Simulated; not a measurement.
A structure file:

```cif
data_structure
_symmetry_space_group_name_H-M 'P 1'
_symmetry_Int_Tables_number 1
_cell_length_a 2.9385
_cell_length_b 5.5012
_cell_length_c 21.3252
_cell_angle_alpha 90.000
_cell_angle_beta 90.000
_cell_angle_gamma 105.490
_cell_volume 332.20
loop_
_atom_site_label
_atom_site_type_symbol
_atom_site_fract_x
_atom_site_fract_y
_atom_site_fract_z
_atom_site_occupancy
Ti1 Ti 0.44221 0.88441 0.35170 1
Ti2 Ti 0.78822 0.57643 0.43893 1
Ti3 Ti 0.05742 0.11484 0.45638 1
Ti4 Ti 0.40343 0.80686 0.54362 1
Ti5 Ti 0.67263 0.34526 0.56107 1
Ti6 Ti 0.01864 0.03728 0.64830 1
```

**Summarise the structure in words.**

The element is titanium. The cell holds six atoms. Ti takes three kinds of site: two a cell with six Ti at 2.88 to 2.94 Å; two a cell with ten Ti at 2.88 to 2.94 Å; two a cell with eleven Ti at 2.88 to 2.94 Å. The contacts within bonding distance build Ti layers parallel to (001).

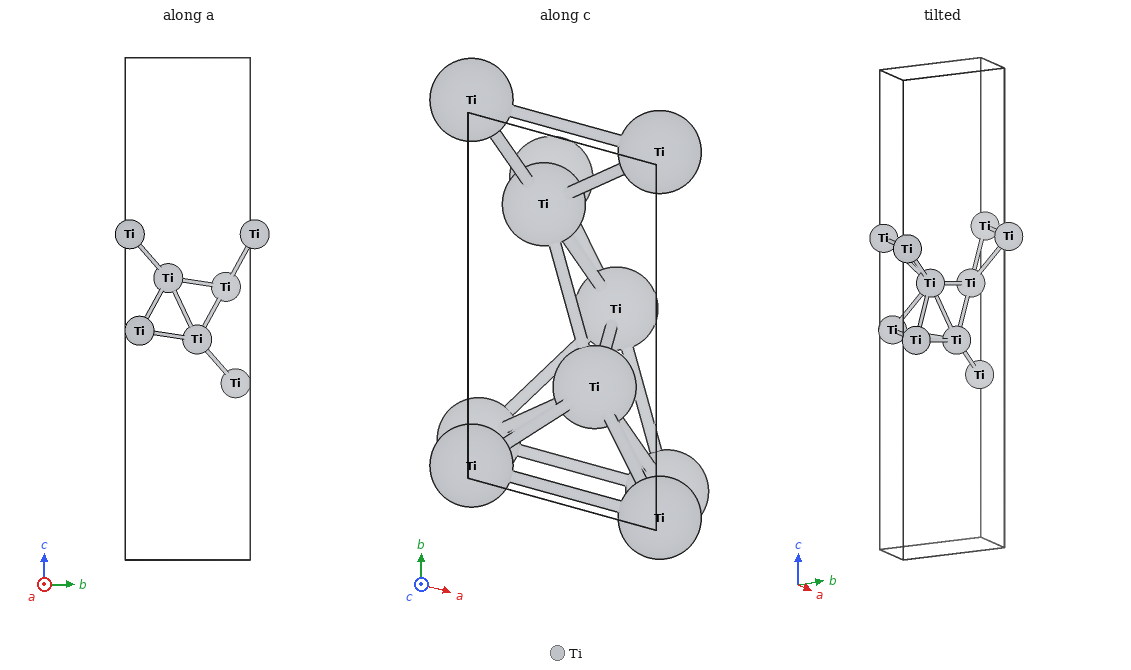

This ball-and-stick model is shown along the a axis, along the c axis and slightly off an axis. The simulation cell is drawn as a box. Colours: titanium light grey.

Origin of the cell: a structure based on an entry of the Crystallography Open Database, from which, or from its relaxed cell, a slab was cut. Earlier steps of the study, as a rule a relaxation of our own, may have changed the cell and positions, so they can lie some per cent off the listed ones. An electronic-structure calculation with the program was run on it.

At this level of theory the run's own cell isn't at rest (forces up to 1.1 eV/Å), so its distances can differ from those at equilibrium, the more so the softer the solid.

Cost: the PBE single point behind this (6 atoms in its input) took 47 s of wall time on one thread of virtual AMD Turin (Zen 5), with a peak memory of 0.76 GiB. Command: `dft run input.yaml --threads 1 --pin off --max-ram 2560MiB --backend cpu --events-out ev --progress --plain --runs-dir out`. The host was shared, so the time is rough. The program was a development build.
